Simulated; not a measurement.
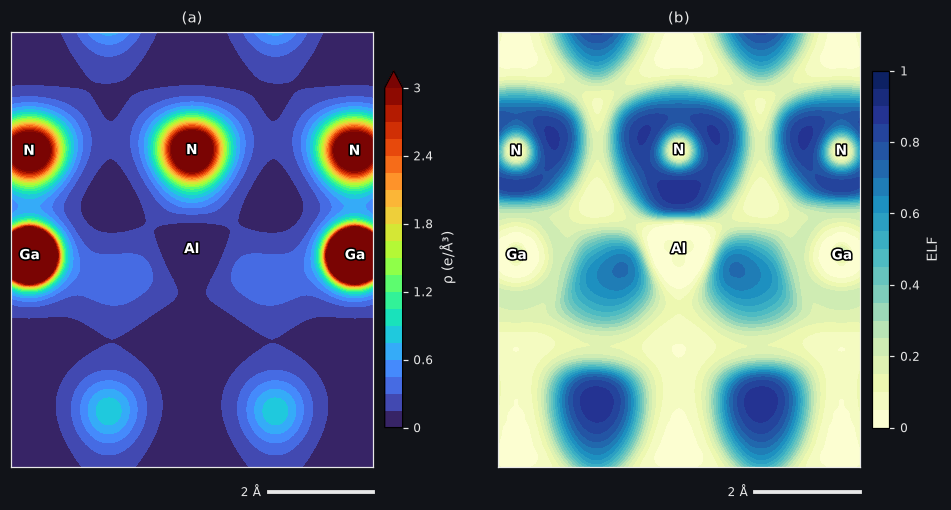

Figure 1: Al₃GaN₄. (a) valence electron density; (b) ELF on the (010) plane of the conventional cell.

Space group R3m; a cell that goes back to a database of computed crystals (as listed there, or changed since), not necessarily the ambient phase; not relaxed (largest force 1.0 eV/Å).

Level of theory: DFT PBEsol, scalar-relativistic, plane waves, PAW.

In a PAW calculation such maps are meaningful between the atoms, not at the nuclei.

### Read the bonding off the picture.

The section cuts through Al, Ga and N sites. Atoms just off the plane (Al, 0.9 Å away and N, 0.8 Å away) can leave unmarked features too. Al–N (1.89 Å): ρ is about 0.69 e/Å³ halfway; the ELF peaks at about 0.90 between the atoms; a shared but strongly polarised pair. Ga–N (2.00 Å): ρ at the midpoint is about 0.67 e/Å³; the ELF peaks at about 0.85 in the valence shell of N, 0.7 Å from its nucleus, and is about 0.45 at the midpoint. Between the atoms the lowest density in this plane is 0.04 e/Å³.

The PBEsol single point behind this (8 atoms in its input) took 14 s on 2 threads of AMD EPYC (Zen 3), with a peak memory of 0.39 GiB. Launch command: `dft run input.yaml --threads 2 --pin off --max-ram 5120MiB --backend cpu --events-out ev --progress --plain --runs-dir out`. The host was shared, and the program was a development build.
